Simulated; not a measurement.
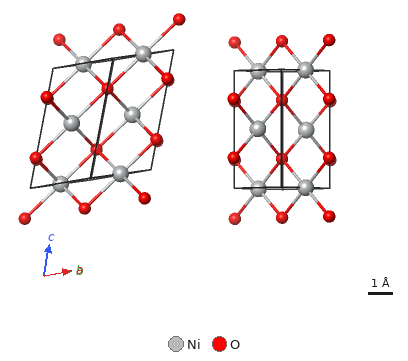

Two geometries of a crystal of NiO (a generated structure, set up in C2/c) (coarse preliminary run), drawn at one scale. One is the start of a relaxation, the other its converged end. A ball-and-stick model of the cell of the calculation, seen from a free direction.

Theory: DFT PBE+U, scalar-relativistic, plane waves, PAW. (plane-wave cutoff 420 eV; k-point mesh 8 × 8 × 4; occupations gaussian; smearing width 0.1 eV; U Ni 6.2 eV; collinear spin; cell and atoms relaxed; force threshold 0.05 eV/Å; at most 60 steps)

Which geometry has the lower energy?

Answer. The left one is the relaxed one. Case: Cu → Ni on all its sites, cell and atoms relaxed. The largest moves relative to the cell, 0.76 Å, are those of O atoms. Ni stays in place. The drawn cell changes as follows: a = b 2.887 → 3.018 Å (+4.5 %), c 5.040 → 5.228 Å (+3.7 %), α 90.1° → 73.2°, β 90.1° → 73.2°, γ 89.8° → 60.0°; the volume changes by −7.5 %. Near-neighbour distances that change, for instance: Ni–O 3.462 → 2.134 Å, Ni–O 1.916 → 2.134 Å. New near contacts form, among them: Ni–O (3.46 → 2.13 Å). Bond angles that change, for instance: Ni–O–Ni 115.7° → 180.0°, Ni–O–Ni 115.9° → 90.0°, Ni–O–Ni 115.5° → 90.0°. Within 0.06 Å the space group is P4_2/mmc at the start and Fm-3m at the end; at a tighter tolerance it can be lower. Over 18 accepted moves (23 points after the start) the energy falls by 424 meV per atom. Largest force component: 0.29 eV/Å at the start, 0.00015 eV/Å at the end. Pressure: 25.75 GPa at the start and −0.01 GPa at the end. The line search rejected the trial step at point 15 of the run, counted from 0. At 4 points the geometry stayed and the basis and grid were re-selected for the new cell (energy shift of 55.7 meV per atom at most each time). The program noted that the starting moments weren't kept. The run may lie on a higher electronic state than the lowest, so the end point isn't shown to be the ground-state structure.
